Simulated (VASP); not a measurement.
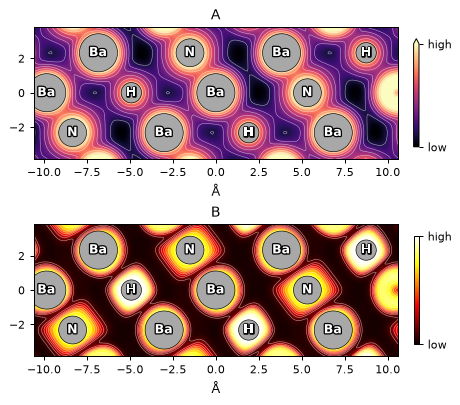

Ba2HN: 2 fields on the (110) plane of the conventional cell, with unlabelled colour scales. Grey discs cover the atomic cores.

Space group R-3m; computed pressure about −2 GPa in this cell.

Level of theory: VASP, Kohn-Sham DFT of a periodic cell, LDA, VASP PAW LDA potentials, recommended.

Which field does each panel show? The fields are: electron localisation function and valence pseudo-density.

Panel A: valence pseudo-density. Panel B: electron localisation function. From the grid: Ba–N (2.77 Å): ρ is about 0.25 e/Å³ halfway; the ELF is about 0.15 at the midpoint: a largely ionic contact. Ba–H (3.01 Å): ρ is about 0.13 e/Å³ halfway; the ELF climbs to about 1 towards the hydrogen.

The LDA single point behind this (4 atoms in its input) needed 1.9 min (wall time) on one MPI rank of Intel Xeon Platinum 8488C (Sapphire Rapids). Command: `mpirun -np 1 vasp_std > vasp.out`. The host was shared with other jobs.
